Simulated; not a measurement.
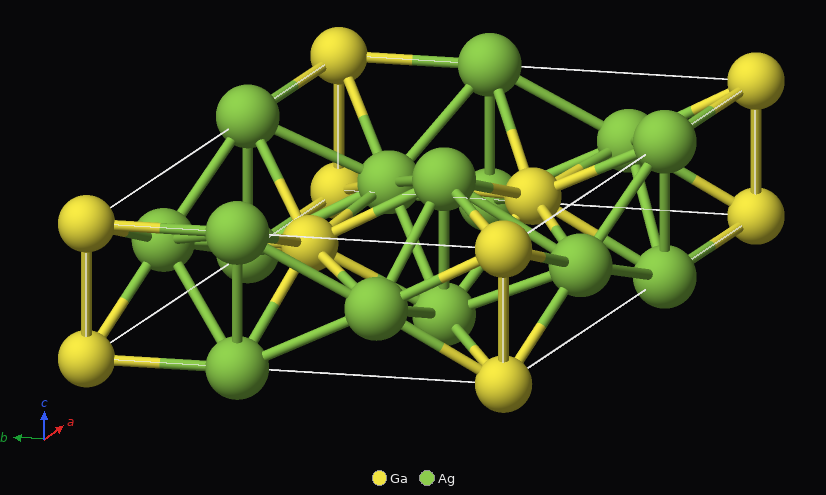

Ball-and-stick drawing of the structure, looking from a general direction. Lines trace the edges of the conventional unit cell.

### What composition does the cell have?

GaAg₂. The cell holds 3 Ga, 6 Ag, counting shared atoms by their share.

### To which lattice type does it belong?

Primitive hexagonal.

### State the space group and its number.

P-62m (No. 189), with Ga on 2d, Ga on 1a, Ag on 3g and Ag on 3f.

The initial geometry was a structure listed in the Materials Project. The geometry was optimised with DFT PBE, scalar-relativistic, plane waves, PAW.

Cost: the PBE cell relaxation behind this (9 atoms in its input) took 12 min of wall time on one thread of Arm Neoverse V1, with a peak memory of 0.81 GiB. The host was shared, so the time is rough. The program was a development build.
